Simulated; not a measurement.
# Energy of Al₂O₃ along a shift of atoms along one path

System: Al₂O₃ (Amm2, 5 atoms in the cell).
Method: DFT PBEsol, scalar-relativistic, plane waves, PAW, no spin polarisation.

The 6 runs differ only in the geometry, by a shift of atoms along one path in a fixed cell. The shift s is measured from run 4: O4 moves along the Cartesian direction (0.00, 1.00, 0.00). The structure derives from a Materials Project entry.

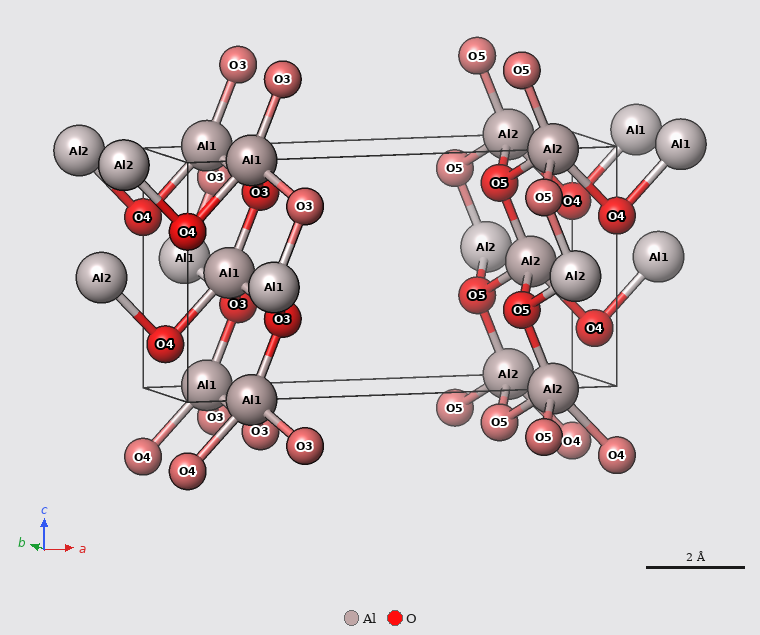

Figure 1. The structure of run 4 (ball-and-stick view of the cell 2 times as large as that of the calculation, set on its symmetry axes, seen slightly off an axis; neighbours outside the cell are drawn fainter; atoms are numbered from 1 in the order of the input).

### Input of run 4
```yaml
crystal:
  lattice:
    - [2.8623092274, 0.0, 0.0]
    - [-1.4311546137, 2.4788325044, 0.0]
    - [0.0, 0.0, 9.319616091]
  atoms:
    - { symbol: Al, position: [0.0, 0.0, 0.148764454] }
    - { symbol: Al, position: [0.0, 0.0, 0.851235546] }
    - { symbol: O, position: [0.3333333333, 0.6666666667, 0.2215798693] }
    - { symbol: O, position: [0.7120509352, 0.4241018704, 0.0] }
    - { symbol: O, position: [0.3333333333, 0.6666666667, 0.7784201307] }
basis:
  ecutwfc: 420
kpoints:
  mp_grid: { grid: [12, 12, 4] }
hamiltonian:
  xc: pbesol
scf:
  occupations: { method: gaussian, width: 0.05 }
output:
  forces: true
  stress: true
  eigenvalues: true
```

Command:
```bash
dft run input.yaml --threads 1 --pin off --max-ram 2560MiB --backend cpu --events-out ev --progress --plain --runs-dir out
```

Lattice vectors (Å) and fractional positions of run 4:
```
   2.862309    0.000000    0.000000
  -1.431155    2.478833    0.000000
   0.000000    0.000000    9.319616
Al  0.000000  0.000000  0.148764
Al  0.000000  0.000000  0.851236
O   0.333333  0.666667  0.221580
O   0.712051  0.424102  0.000000
O   0.333333  0.666667  0.778420
```

Run 3 differs from it as follows:
```diff
-    - { symbol: O, position: [0.7120509352, 0.4241018704, 0.0] }
+    - { symbol: O, position: [0.6893588009, 0.3787176019, 0.0] }
```

### Results, with one run withheld

| run | shift s of O4 (Å) | free energy per atom, from the lowest run given (meV) | pressure (GPa) | gap on the mesh (eV) | force along the path (eV/Å) |
| --- | --- | --- | --- | --- | --- |
| 1 | −0.6750 | 60.30 | 2.74 | 4.59 | 1.730 |
| 2 | −0.4500 | 2.61 | 0.81 | 4.86 | 0.835 |
| 3 | −0.1125 | ? | ? | ? | ? |
| 4 | 0.0000 | 0.00 | 1.12 | 4.89 | −0.670 |
| 5 | 0.1125 | 18.45 | 2.70 | 4.82 | −0.973 |
| 6 | 0.2250 | 44.18 | 5.08 | 4.74 | −1.332 |

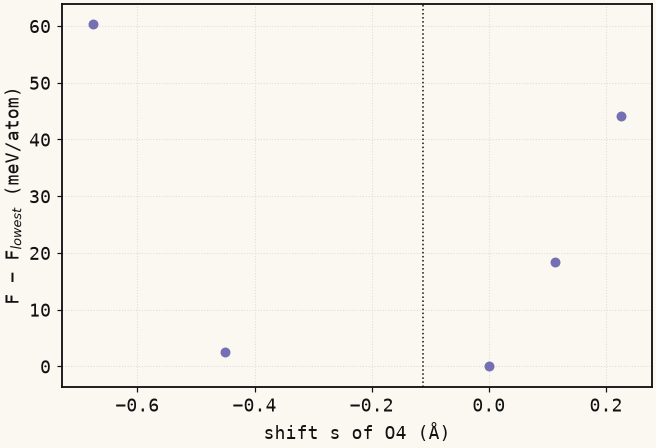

Figure 2. Free energy per atom of the runs given; the dotted line marks run 3.

Estimate the energy of run 3 from the others.

A cubic polynomial in the coordinate, fitted to the 5 runs given, misses them by at most 0.25 meV per atom. With x = s + 0.1575, it reads F = −14.408 + 41.864 x + 319.89 x² − 77.145 x³ (meV per atom). At run 3 it gives −11.88 meV per atom, and the run itself gives −11.61. The slope of the fit gives a force −dF/ds of −0.351 eV/Å along the path (summed over the atoms that move), and the printed forces give −0.356 eV/Å. The fit has its minimum at s = −0.2215 Å. The gap on the mesh lies between 4.59 eV (run 1) and 4.91 eV (run 3); run 3 has 4.91 eV. These are gaps of this functional on this mesh, which can miss the band edges; they aren't the measured gap.

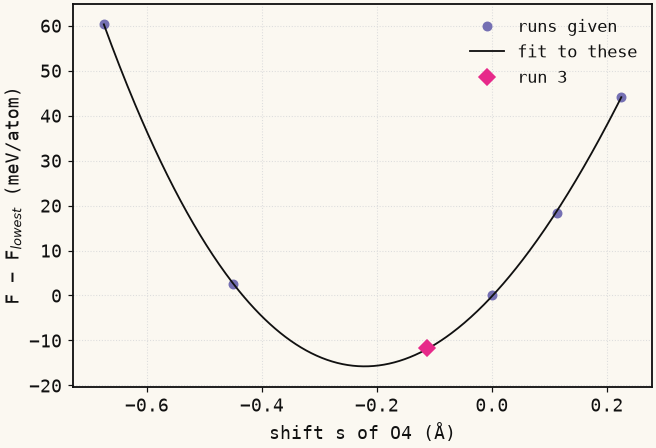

Figure 3. The fit and the withheld run.

### Output, shortened to warnings, some set-up lines, iterations and results (run 3)
```
Basis set: ecut = 420 eV, 1291 PW (Γ), exchange–correlation on 40×40×128 points (8 copies of the dense FFT grid, shifted against one another)
Symmetry: 4 space group operations
k-points: 129 of 576 (time reversal used)
Initial density: superposition of atomic densities (neutral atoms: chi_scale 0, normalization atom), corrected by the library's trained network
[...]
SCF iter   1: F=—  HF=-2738.262392 eV  |F-HF|=—  |Δ(HF+E_count)|=         —  Δρ=1.29e-2  dr2=9.03e-2  ethr=1.77e-3  ⟨swp⟩=8.2  Hψ=15710  notcnv=0
SCF iter   2: F=—  HF=-2738.241819 eV  |F-HF|=—  |Δ(HF+E_count)|=   2.06e-2  Δρ=6.05e-3  dr2=1.70e-2  ethr=3.76e-4  ⟨swp⟩=3.3  Hψ=5510  notcnv=0  defer=129
SCF iter   3: F=—  HF=-2738.237911 eV  |F-HF|=—  |Δ(HF+E_count)|=   3.91e-3  Δρ=1.01e-3  dr2=6.23e-4  ethr=7.08e-5  ⟨swp⟩=2.5  Hψ=4146  notcnv=0
SCF iter   4: F=—  HF=-2738.238930 eV  |F-HF|=—  |Δ(HF+E_count)|=   1.02e-3  Δρ=5.72e-4  dr2=1.67e-4  ethr=2.60e-6  ⟨swp⟩=3.5  Hψ=5008  notcnv=0
SCF iter   5: F=—  HF=-2738.239069 eV  |F-HF|=—  |Δ(HF+E_count)|=   1.38e-4  Δρ=1.42e-4  dr2=6.96e-6  ethr=6.95e-7  ⟨swp⟩=2.5  Hψ=3789  notcnv=0
SCF iter   6: F=—  HF=-2738.239023 eV  |F-HF|=—  |Δ(HF+E_count)|=   4.58e-5  Δρ=3.25e-5  dr2=3.86e-7  ethr=2.90e-8  ⟨swp⟩=2.5  Hψ=3888  notcnv=0
SCF iter   7: F=-2738.239023 eV  HF=-2738.239023 eV  |F-HF|=8.05e-9  |Δ(HF+E_count)|=   8.13e-8  Δρ=7.47e-6  dr2=2.93e-8  ethr=4.17e-10  ⟨swp⟩=9.0  Hψ=11804  notcnv=0
SCF 1 converged in 7 iterations: F = -2738.239023 eV  dr2 = 2.93e-8
SCF converged after 7 iterations
Free energy (F): -2738.239023 eV
Harris-Foulkes:  -2738.239023 eV  (|F-HF|=8.05e-9)
Internal energy: -2738.239023 eV  (E = F + TS)
E sigma→0 (E₀):  -2738.239023 eV
Fermi energy:    4.373765 eV
--- Per-component energies (eV) ---
  E_band       = -102.083680
  E_kinetic    = 585.677988
  E_local      = -2623.571176  (includes V_loc(G=0)·N_el)
  E_nonlocal   = 163.859760
  E_hartree    = 1116.347567
  E_xc         = -301.751345
  E_vxc        = -344.586088  (∫ρ·V_xc dr)
  E_paw        = -1368.129583  (= ΣΔE_a)
  E_vpaw       = -116.175874  (= ΣTr[D̂ρ^β])
  E_aug_tail   = 0.007531  (compensation charges beyond the density's cutoff)
  E_ewald      = -310.823908
  E_core_change = 0.144142  (= ΣΔE_core)
  E_smearing   = -0.000000  (= −TS)
  E_closure    = -0.000000  (closes the sum)
  Σ components = -2738.239023   (vs F -2738.239023, Δ=0.00e0)
--- Forces (eV/Å), atoms counted from 1 ---
  atom   1  Al     0.00000000    -0.01934913     0.04241970
  atom   2  Al     0.00000000    -0.01934913    -0.04241970
  atom   3  O      0.00000000     0.19758855     0.02050977
  atom   4  O      0.00000000    -0.35647010     0.00000000
  atom   5  O      0.00000000     0.19758855    -0.02050977
  max |Σ_I F_I| component: 8.73e-6 eV/Å
--- Stress (GPa, compression-positive) ---
        2.774950       0.000000       0.000000
        0.000000      -2.492210       0.000000
        0.000000       0.000000       0.470544
  P = ⅓ Tr σ = 0.2511 GPa (2.511 kbar)
```

Time and hardware: 6 timed runs behind this (PBEsol single point; inputs of 5 atoms) took 13 to 17 s of wall time each (median 14 s), on one thread of Intel Xeon Platinum 8259CL (Skylake/Cascade Lake). The hosts were shared with other jobs. The program was a development build.
